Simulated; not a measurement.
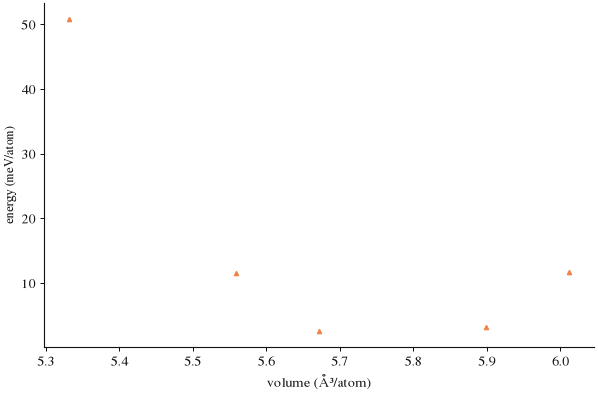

The figure shows the energy against volume for C, space group Fd-3m (No. 227).

Cell as given: a = 2.522 Å, b = 2.522 Å, c = 2.522 Å, α = 60.00°, β = 60.00°, γ = 60.00°; 2 atoms.

How it was computed, with an electronic-structure code: plane-wave DFT, no spin polarisation; energies at scaled volumes of the given cell, shape and fractions fixed, counted from the fit's minimum, third-order Birch-Murnaghan fit. Level: RPBE.

```tsv
setting	value
k mesh	13×13×13
occupations	Fermi–Dirac
smearing width	0.05 eV
potentials	built-in PAW
wave cutoff	420 eV
density cutoff	1680 eV
```

The points at volume 5.4450 Å³/atom and 5.7853 Å³/atom are left out of the plot. What values does the calculation give there?

```csv
volume (Å³/atom),energy (meV/atom)
5.4450,27.33
5.7853,0.02
```

Note: the functional was run on potentials made for another functional.

A run of the RPBE equation of state behind this (2 atoms in its input) took 4.8 s (wall time) on 2 threads of Intel Xeon Platinum 8259CL (Skylake/Cascade Lake). The host was shared, so the time is rough. The program was a development build.
